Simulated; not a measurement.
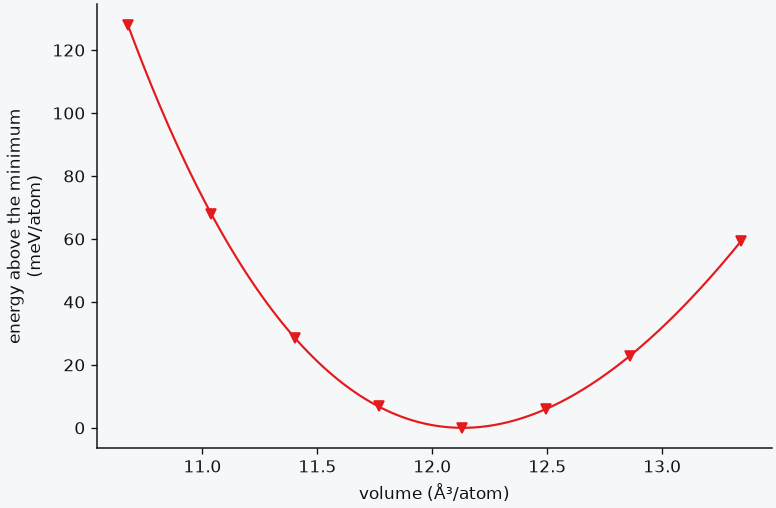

Plotted: energy above the minimum against volume.

Calculation: third-order Birch-Murnaghan fit to density functional energies at scaled volumes of the given relaxed cell, shape and atoms relaxed at each volume (as far as symmetry leaves them free); energies count from the fitted minimum; plane waves with PAW datasets, Γ-centred k mesh. Level: r2SCAN, no spin polarisation.

Q: For which of these solids was it computed?
A. Sb, Pm-3m (No. 221)
B. BaSr₃Ti₄O₁₂, P4/mmm (No. 123)
C. SiO₂, I4/mmm (No. 139)

A: B, BaSr₃Ti₄O₁₂: energy above the minimum from 0.0 meV/atom to 128.1 meV/atom, V0 12.13 Å³/atom, B0 186 GPa. The others give: Sb, energy above the minimum from 0.0 meV/atom to 96.3 meV/atom, V0 29.43 Å³/atom, B0 58.3 GPa; SiO₂, energy above the minimum from −0.1 meV/atom to 125.7 meV/atom, V0 17.42 Å³/atom, B0 137 GPa.

Time and hardware: 24 of the runs behind this took 4.9 s to 6 min of wall time each (median 88 s), on 1 to 4 threads of various Arm Neoverse and Intel Xeon processors. The hosts were shared, so the times are rough. The program was a development build.
